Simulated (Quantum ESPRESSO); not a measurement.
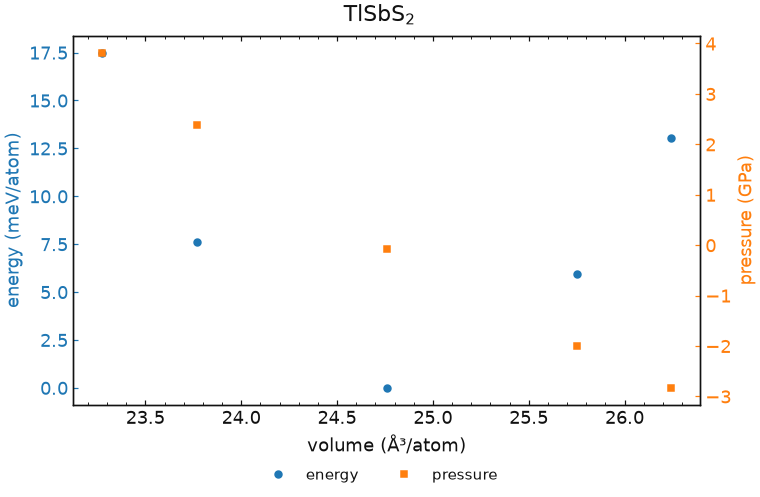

The figure shows the energy and pressure against volume for TlSbS₂, space group P4/mmm (No. 123).

Starting cell:
```cif
data_structure
_symmetry_space_group_name_H-M 'P 1'
_symmetry_Int_Tables_number 1
_cell_length_a 4.1227
_cell_length_b 4.1227
_cell_length_c 5.8268
_cell_angle_alpha 90.000
_cell_angle_beta 90.000
_cell_angle_gamma 90.000
_cell_volume 99.04
loop_
_atom_site_label
_atom_site_type_symbol
_atom_site_fract_x
_atom_site_fract_y
_atom_site_fract_z
_atom_site_occupancy
Tl1 Tl 0.00000 0.00000 0.00000 1
Sb1 Sb 0.50000 0.50000 0.50000 1
S1 S 0.50000 0.50000 0.00000 1
S2 S 0.00000 0.00000 0.50000 1
```

Method: plane-wave DFT, no spin polarisation; energies at scaled volumes of the given cell, shape and fractions fixed, counted from the fit's minimum, third-order Birch-Murnaghan fit (Quantum ESPRESSO 7.5). Level: PBE.

| setting | value |
| --- | --- |
| k mesh | 7×7×5 |
| occupations | Fermi–Dirac |
| smearing width | 0.05 eV |
| potentials | SSSP 1.3 efficiency PBE |
| wave cutoff | 748.3 eV |
| density cutoff | 5987 eV |

The points at volume 24.26 Å³/atom and 25.25 Å³/atom are left out of the plot. What values does the calculation give there?

```csv
volume (Å³/atom),energy (meV/atom),pressure (GPa)
24.26,1.92,1.08
25.25,1.46,-1.10
```

Limits of the calculation: spin-orbit coupling left out, heavy elements; the atomic fractions, and in a volume scan the shape, are frozen while scaling, which makes layered, chain and framework solids too stiff.

The PBE equation of state behind this (4 atoms in its input) took 10 min of wall time on one thread of Intel Xeon Platinum 8488C (Sapphire Rapids). The command was `OMP_NUM_THREADS=1 pw.x -in pw.in > pw.out`. The host was shared with other jobs.
